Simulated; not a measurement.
System: Ti, space group P6_3/mmc (No. 194).

The given structure:
```yaml
crystal:
  lattice:
    - [2.95000, 0.00000, 0.00000]
    - [-1.47500, 2.55477, 0.00000]
    - [0.00000, 0.00000, 4.68600]
  atoms:
    - { symbol: Ti, position: [0.33333, 0.66667, 0.25000] }
    - { symbol: Ti, position: [0.66667, 0.33333, 0.75000] }
```

One of the inputs:
```
crystal:
  lattice:
    - [2.9499978604, 0.0, 0.0]
    - [-1.4749989302, 2.5547730882, 0.0]
    - [0.0, 0.0, 4.686]
  atoms:
    - { symbol: Ti, position: [0.3333333333, 0.6666666667, 0.25] }
    - { symbol: Ti, position: [0.6666666667, 0.3333333333, 0.75] }
kpoints:
  mp_grid: { grid: [13, 13, 7] }
  band_path:
    path:
      - [0.0, 0.0, 0.0]
      - [0.5, 0.0, 0.0]
      - [0.3333333333, 0.3333333333, 0.0]
      - [0.0, 0.0, 0.0]
      - [0.0, 0.0, 0.5]
      - [0.5, 0.0, 0.5]
      - [0.3333333333, 0.3333333333, 0.5]
      - [0.0, 0.0, 0.5]
      - [0.5, 0.0, 0.5]
    npoints: 14
scf:
  occupations: { method: fermi_dirac, width: 0.08 }
hamiltonian:
  xc: pbe
  pseudopotentials: { kind: all_electron, lapw: { basis_error: 0.0005 } }
output:
  forces: true
  stress: true
  eigenvalues: true
  populations: true
  dos: { projected: true, de: 0.2, e_range: [-14, 8] }
```

Launched with:
```bash
dft run input.yaml --threads 1 --pin off --max-ram 3072MiB --backend cpu --events-out ev --progress --plain --runs-dir out
```

How it was computed, with an electronic-structure code: periodic Kohn-Sham DFT of a crystal at fixed atoms, scaled to the stated factor times the given cell; pressure positive in compression, energy less spherical unpolarised free atoms. Level: PBE.

- method: all-electron LAPW
- relativity: scalar
- k mesh: 13×13×7
- occupations: Fermi–Dirac
- smearing width: 0.08 eV
- basis error target: 0.5 (meV/atom)
- nucleus: Gaussian

V(given) is 17.66 Å³/atom.

Predict the energy less free atoms and pressure against V/V(given). The V/V(given) takes the values 0.9400, 0.9405, 0.9600, 0.9700, 0.9800, 0.9900, 1.0000, 1.0100, 1.0200, 1.0300, 1.0400, 1.0600.

A third-order Birch–Murnaghan fit gives V0 = 17.40 Å³/atom, B0 = 111 GPa and B′ = 3.4. The energy less free atoms is −6.7071 eV/atom at V/V(given) 0.9400 and −6.6901 eV/atom at 1.0600; the lowest computed point is at V/V(given) 0.9900 (−6.7209 eV/atom), in a single well. The pressure falls from 5.7 GPa at V/V(given) 0.9400 to −7.1 GPa at 1.0600, and changes sign near 0.986.

```tsv
V/V(given)	energy less free atoms (eV/atom)	pressure (GPa)
0.9400	-6.7071	5.7
0.9405	-6.7074	5.7
0.9600	-6.7167	3.1
0.9700	-6.7194	1.8
0.9800	-6.7208	0.6
0.9900	-6.7209	-0.5
1.0000	-6.7197	-1.6
1.0100	-6.7174	-2.6
1.0200	-6.7140	-3.6
1.0300	-6.7095	-4.5
1.0400	-6.7040	-5.4
1.0600	-6.6901	-7.1
```

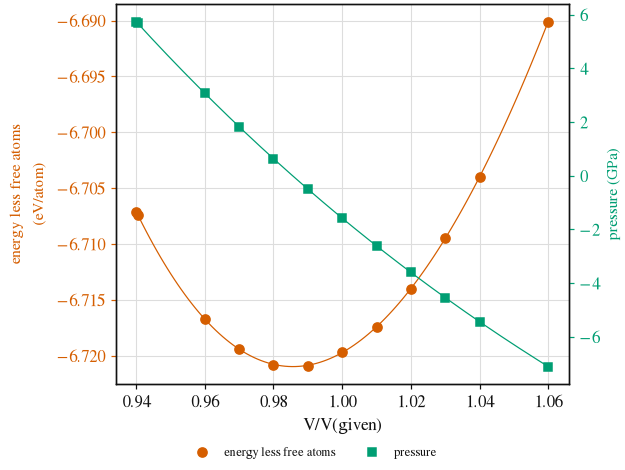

Keep in mind: the atomic fractions, and in a volume scan the shape, are frozen while scaling, which makes layered, chain and framework solids too stiff.

Run times: 11 timed runs behind this (inputs of 2 atoms) took 5.6 to 8.7 s of wall time each (median 6.7 s), on one thread of Intel Xeon 6975P-C (Granite Rapids). The hosts were shared with other jobs. The program was a development build.
